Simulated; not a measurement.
SiO₂

```
Si O
1.0
     5.08022    0.00000    0.00000
    -2.54011    4.39960    0.00000
     0.00000    0.00000    5.55837
Si O
3 6
Direct
  0.00000 0.50000 0.33333
  0.50000 0.50000 0.66667
  0.50000 0.00000 0.00000
  0.58451 0.79225 0.83333
  0.79225 0.58451 0.50000
  0.79225 0.20775 0.16667
  0.41549 0.20775 0.83333
  0.20775 0.41549 0.50000
  0.20775 0.79225 0.16667
```

Space group P6₄22; a cell that goes back to a database of computed crystals (as listed there, or changed since), not necessarily the ambient phase.

Method: DFT PBEsol, scalar-relativistic, plane waves, PAW.

Question: What will maps of the valence pseudo-density and electron localisation function show?

Answer: Si–O (1.62 Å): ρ is about 1.2 e/Å³ halfway; the ELF peaks at about 0.85 between the atoms, as expected for a polar covalent bond.

Question: Does the calculation make it a metal, or give it a gap?

Answer: It is gapped, with a Kohn–Sham gap of 5.6 eV at the computed k-points, an upper bound to the gap of this method.

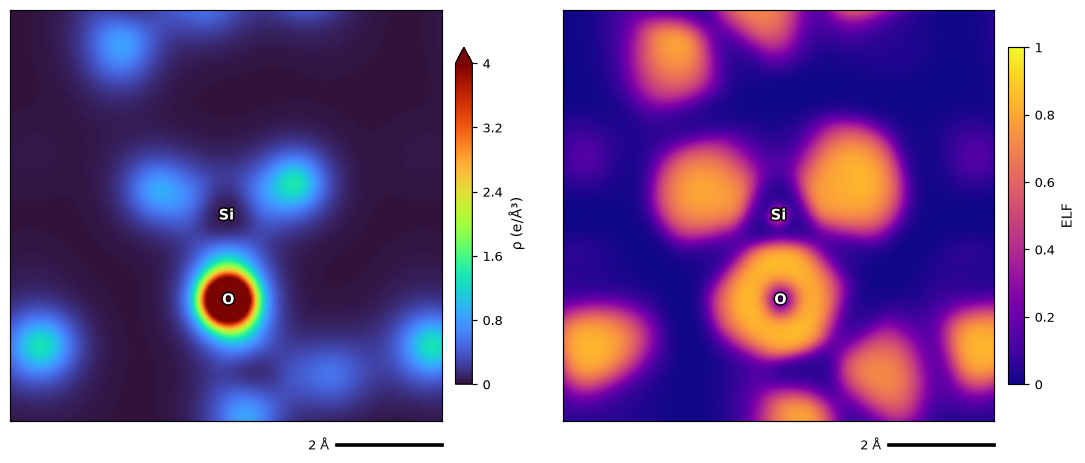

Computed valence pseudo-density and electron localisation function on the (111) plane of the conventional cell, in this order. Atoms just off the plane (Si, 0.4 Å away and O, 0.7 Å away) can leave unmarked features too.

A run of the PBEsol cell relaxation behind this (9 atoms in its input) took 15 s (wall time) on 4 threads of Arm Neoverse V2, with a peak memory of 0.42 GiB. The command was `dft run input.yaml --threads 4 --pin off --max-ram 12288MiB --backend cpu --events-out ev --progress --plain --runs-dir out`. The host was shared, so the time is rough. The program was a development build.
